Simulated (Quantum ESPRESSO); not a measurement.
# A series of single points on SnS

System: SnS (Cmcm, 4 atoms in the cell).
Method: Kohn-Sham DFT of a periodic cell, LDA, GBRV 1.5 LDA, no spin polarisation (Quantum ESPRESSO 7.5).

The 7 runs differ only in the geometry, by an even scaling of the cell at fixed fractional positions. The structure derives from an entry of the Crystallography Open Database.

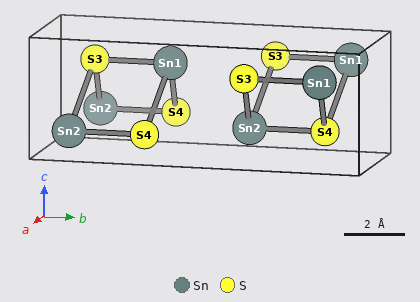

Figure 1. The structure of run 4 (ball-and-stick view of the cell 2 times as large as that of the calculation, set on its symmetry axes, seen slightly off an axis; atoms are numbered from 1 in the order of the input).

## Input of run 4
```
&CONTROL
  calculation = 'scf'
  prefix = 'pwscf'
  outdir = './tmp'
  pseudo_dir = './pseudo'
  tstress = .true.
  disk_io = 'nowf'
/
&SYSTEM
  ibrav = 0
  nat = 4
  ntyp = 2
  ecutwfc = 68
  ecutrho = 544
  nbnd = 28
  occupations = 'smearing'
  smearing = 'fd'
  degauss = 0.00367493
/
&ELECTRONS
  conv_thr = 8d-10
  electron_maxstep = 120
  mixing_beta = 0.5
/
ATOMIC_SPECIES
Sn   118.7100 sn_lda_v1.4.uspp.F.UPF
S     32.0600 s_lda_v1.4.uspp.F.UPF
CELL_PARAMETERS angstrom
   2.0740000000   -5.7400000000    0.0000000000
   2.0740000000    5.7400000000    0.0000000000
   0.0000000000    0.0000000000    4.1770000000
ATOMIC_POSITIONS crystal
Sn     0.1200000000    0.8800000000    0.7500000000
Sn     0.8800000000    0.1200000000    0.2500000000
S      0.3490000000    0.6510000000    0.7500000000
S      0.6510000000    0.3490000000    0.2500000000
K_POINTS automatic
5 5 5 0 0 0
```

Command:
```bash
OMP_NUM_THREADS=1 mpirun -n 2 pw.x -nk 2 -in pw.in > pw.out
```

Run 3 differs from it as follows:
```diff
-   2.0740000000   -5.7400000000    0.0000000000
-   2.0740000000    5.7400000000    0.0000000000
-   0.0000000000    0.0000000000    4.1770000000
+   2.0600801175   -5.7014753493    0.0000000000
+   2.0600801175    5.7014753493    0.0000000000
+   0.0000000000    0.0000000000    4.1489655983
```

## Results, with one run withheld

| run | volume per atom (Å³) | free energy per atom, from the lowest run given (meV) | pressure (GPa) | gap on the mesh (eV) |
| --- | --- | --- | --- | --- |
| 1 | 23.371 | 0.00 | −2.75 | 0.81 |
| 2 | 23.869 | 10.02 | −3.92 | 0.85 |
| 3 | 24.366 | ? | ? | ? |
| 4 | 24.863 | 39.97 | −5.88 | 0.94 |
| 5 | 25.360 | 59.16 | −6.71 | 0.97 |
| 6 | 25.858 | 80.76 | −7.42 | 0.99 |
| 7 | 26.355 | 104.46 | −8.06 | 1.01 |

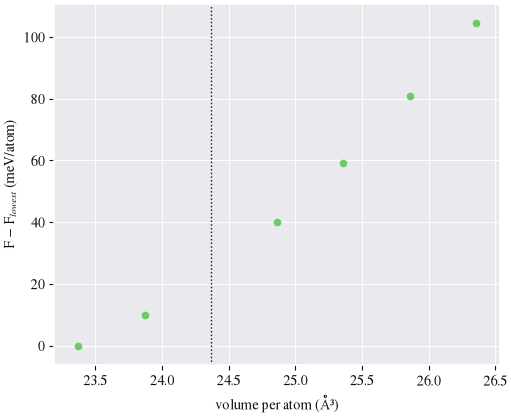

Figure 2. Free energy per atom of the runs given; the dotted line marks run 3.

What should run 3 give?

A cubic polynomial in V^(−2/3) (the Birch–Murnaghan form), fitted to the 6 runs given, misses them by at most 0.01 meV per atom. With x = V^(−2/3) − 0.11725 Å⁻², it reads F = 41.58 − 11627 x + 6.7121e+05 x² + 1.3823e+06 x³ (meV per atom). At run 3 it gives 23.47 meV per atom, and the run itself gives 23.48. The slope of the fit gives a pressure −dF/dV of −4.85 GPa there, and the run prints −4.96 GPa. The two needn't agree exactly: the fit is approximate, and the printed stress carries an error of its own. The fit has no minimum inside this range. The gap on the mesh goes, without turning, from 0.81 eV in run 1 to 1.01 eV in run 7; run 3 has 0.90 eV. These are gaps of this functional on this mesh, which can miss the band edges; they aren't the measured gap.

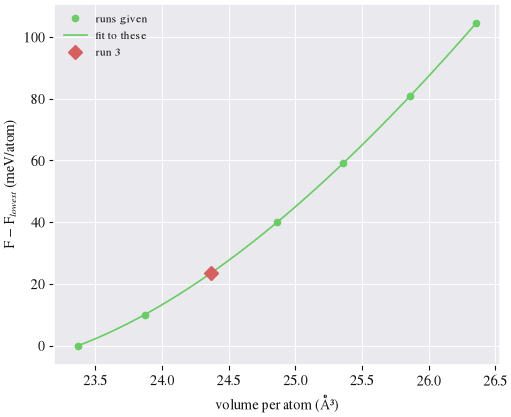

Figure 3. The fit and the withheld run.

## Some lines of the output (run 3)
```
[...]
     total energy              =    -366.09053253 Ry
     total energy              =    -366.11324304 Ry
     total energy              =    -366.11580018 Ry
     total energy              =    -366.11613253 Ry
     total energy              =    -366.11619325 Ry
     total energy              =    -366.11619843 Ry
     total energy              =    -366.11619929 Ry
     total energy              =    -366.11619936 Ry
     total energy              =    -366.11619937 Ry
     the Fermi energy is     8.1603 ev
!    total energy              =    -366.11619937 Ry
     The total energy is F=E-TS. E is the sum of the following terms:
     Computing stress (Cartesian axis) and pressure
          total   stress  (Ry/bohr**3)                   (kbar)     P=      -49.58
```

Run times: 7 timed runs behind this (LDA single point; inputs of 4 atoms) needed 85 to 94 s of wall time each (median 90 s), on 2 MPI ranks of Arm Neoverse V1. The hosts were shared, so the times are rough.
